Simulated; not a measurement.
System: BaTiO₃, space group Pm-3m (No. 221).

Starting cell:
```
CELL_PARAMETERS angstrom
3.99404 0.00000 0.00000
0.00000 3.99404 0.00000
0.00000 0.00000 3.99404
ATOMIC_POSITIONS crystal
Ba 0.50000 0.50000 0.50000
Ti 0.00000 0.00000 0.00000
O 0.50000 0.00000 0.00000
O 0.00000 0.50000 0.00000
O 0.00000 0.00000 0.50000
```

How it was computed, with an electronic-structure code: one atom of a crystal moved along a line, all else fixed, by plane-wave density functional theory with PAW datasets, free energies less that of the undisturbed cell, pressure positive in compression; scalar-relativistic. Level: r2SCAN, no spin polarisation.

wave cutoff 500 eV; k mesh 8×8×8; occupations Gaussian; smearing width 0.05 eV; k shift (0, 0, 0) (mesh steps); start relaxed; moved atom 3; direction (0, −0.7071, −0.7071) (Cartesian unit vector).

The points at displacement −0.16, −0.08, 0.04, 0.12 and 0.2 follow from computed ones by symmetry.

Describe the result: the energy change, force along the direction (sum over moved atoms), pressure and gap on the k mesh against displacement. The displacement takes the values −0.20, −0.16, −0.12, −0.08, −0.04, 0.00, 0.04, 0.08, 0.10, 0.12, 0.14, 0.16, 0.18, 0.20 Å.

The energy rises on both sides of the starting structure, which is therefore the lowest of these points. The energy change is 0.1208 eV/cell at displacement −0.20 Å and 0.1208 eV/cell at 0.20 Å; the lowest computed point is at displacement 0.00 Å (0.0000 eV/cell), and no other minimum shows. The force along the direction (sum over moved atoms) falls from 1.24 eV/Å at displacement −0.20 Å to −1.24 eV/Å at 0.20 Å, and changes sign near 0.00 Å. The pressure goes from 0.183 GPa at displacement −0.20 Å to 0.183 GPa at 0.20 Å, not monotonically, with a low of 0.000 GPa at 0.00 Å.

```tsv
displacement (Å)	energy change (eV/cell)	force along the direction (sum over moved atoms) (eV/Å)	pressure (GPa)	gap on the k mesh (eV)
-0.20	0.1208	1.24	0.183	2.126
-0.16	0.0766	0.97	0.109	2.143
-0.12	0.0428	0.72	0.058	2.156
-0.08	0.0189	0.47	0.025	2.165
-0.04	0.0047	0.24	0.006	2.171
0.00	0.0000	0.00	0.000	2.173
0.04	0.0047	-0.24	0.006	2.171
0.08	0.0189	-0.47	0.025	2.165
0.10	0.0296	-0.60	0.039	2.161
0.12	0.0428	-0.72	0.058	2.156
0.14	0.0584	-0.85	0.081	2.150
0.16	0.0766	-0.97	0.109	2.143
0.18	0.0974	-1.11	0.143	2.135
0.20	0.1208	-1.24	0.183	2.126
```

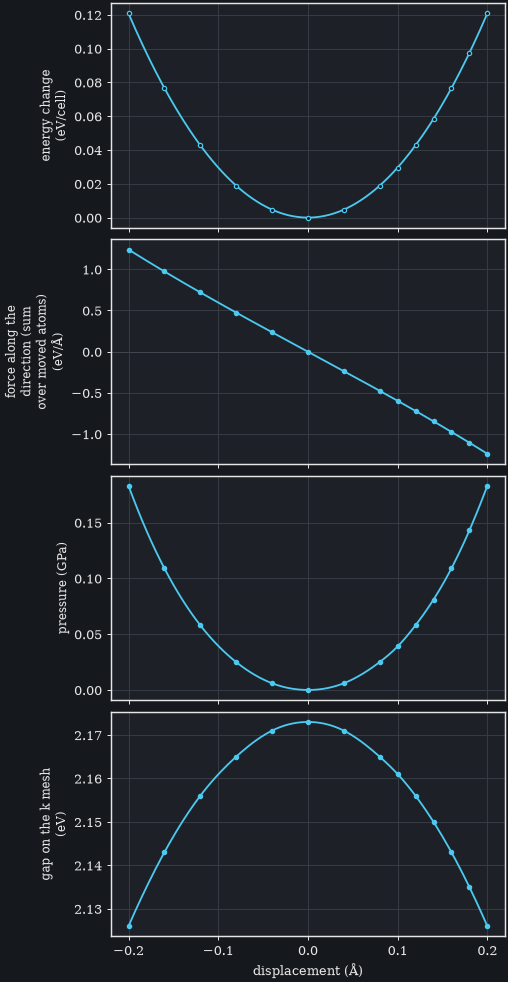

Run times: 9 of the runs behind this (r2SCAN single point; inputs of 5 atoms) took 10 to 66 s of wall time each (median 47 s), on one thread of AMD EPYC (Zen 3). Launch command: `dft run input.yaml --threads 1 --pin off --max-ram 2560MiB --backend cpu --events-out ev --progress --plain --runs-dir out`. The hosts were shared with other jobs. The program was a development build.
